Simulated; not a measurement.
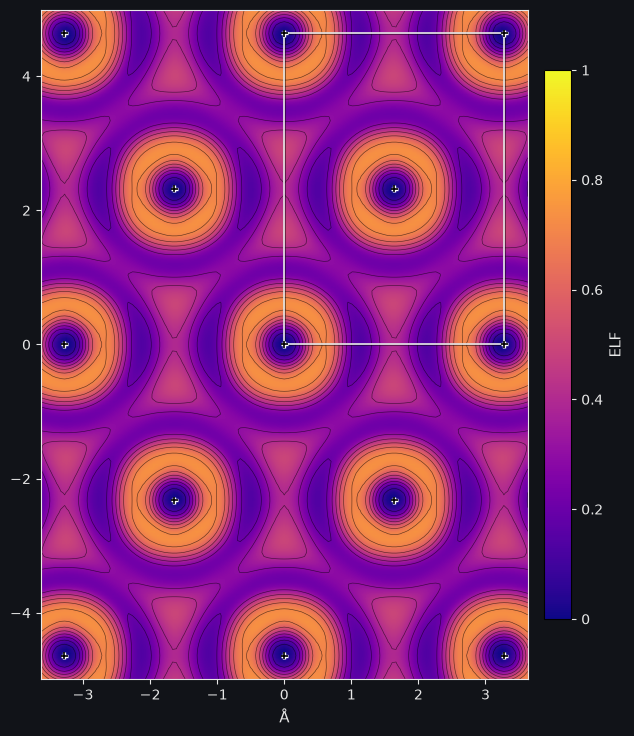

The ELF on a plane through atoms (crosses mark nuclei in the plane).

Level of theory: DFT PBEsol, scalar-relativistic, plane waves, PAW.

Candidates:
A. SiGe, a = 3.90 Å, b = 3.90 Å, c = 6.51 Å, α = 90.00°, β = 90.00°, γ = 120.00°. Space group P6₃mc; a structure from a database of computed crystals, not necessarily the ambient phase; changed on purpose from its base cell (uniaxial strain along c, a, b and atoms relaxed: +1.0 %).
B. Ta, a = 3.28 Å, b = 3.28 Å, c = 3.28 Å, α = 90.00°, β = 90.00°, γ = 90.00°. Space group Im-3m; a cell that goes back to a database of computed crystals (as listed there, or changed since), not necessarily the ambient phase; computed without spin polarisation.

Question: Which candidate gave the map?

Answer: Candidate B: Ta on the (110) plane of the conventional cell, which holds Ta. Ta–Ta (2.84 Å): the ELF is about 0.30 at the midpoint; no localised pair shows between them.

Of two timed runs behind this (PBEsol cell relaxation), the shorter took 17 s of wall time and the longer 45 s, on one thread of AMD EPYC 9R45 (Zen 5) or Intel Xeon Platinum 8259CL (Skylake/Cascade Lake). The hosts were shared, so the times are rough. The program was a development build.
